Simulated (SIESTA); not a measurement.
System: PbF₂ (space group Fm-3m).

How it was computed, with SIESTA 5.4.2: DFT in numerical atomic orbitals with pseudopotentials, no spin polarisation; energies at scaled volumes of the given cell, shape and fractions fixed, counted from the fit's minimum, third-order Birch-Murnaghan fit. All runs: no spin polarisation.

- k mesh: 8×8×8
- occupations: Fermi–Dirac
- smearing width: 0.05 eV
- potentials: PseudoDojo 0.4 standard, converted to PSML, two zetas on semicore shells

Predict the energy against volume, with one curve for each functional. The cases: PBEsol; LDA.

The fitted equilibrium volumes, smallest first, are LDA 16.409, PBEsol 17.140 Å³/atom. The fitted bulk moduli, smallest first, are PBEsol 79.0, LDA 90.4 GPa.

PBEsol:
```
volume (Å³/atom)  energy (meV/atom)
           16.31              10.67
           16.66               3.47
           17.01               0.31
           17.35               0.60
           17.70               4.25
           18.05              10.97
           18.39              20.14
```

LDA:
```
volume (Å³/atom)  energy (meV/atom)
           16.31               0.16
           16.66               1.04
           17.01               5.74
           17.35              13.78
           17.70              24.80
           18.05              38.51
           18.39              54.50
```

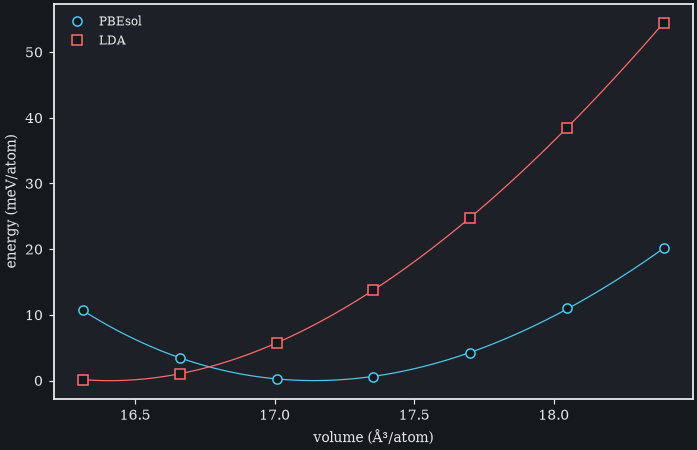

Caveats: mulliken charges of long orbitals; spin-orbit coupling left out, heavy elements.

Wall times with 3 atoms in the input: LDA single point (7 runs), 41 to 48 s each; PBEsol single point (7 runs), 59 to 95 s each; LDA equation of state, 5.2 min; PBEsol equation of state, 8.5 min. They ran on one thread of Arm Neoverse V1 or Intel Xeon Platinum 8375C (Ice Lake). The times give a sense of scale, and aren't a controlled comparison. The hosts were shared with other jobs.
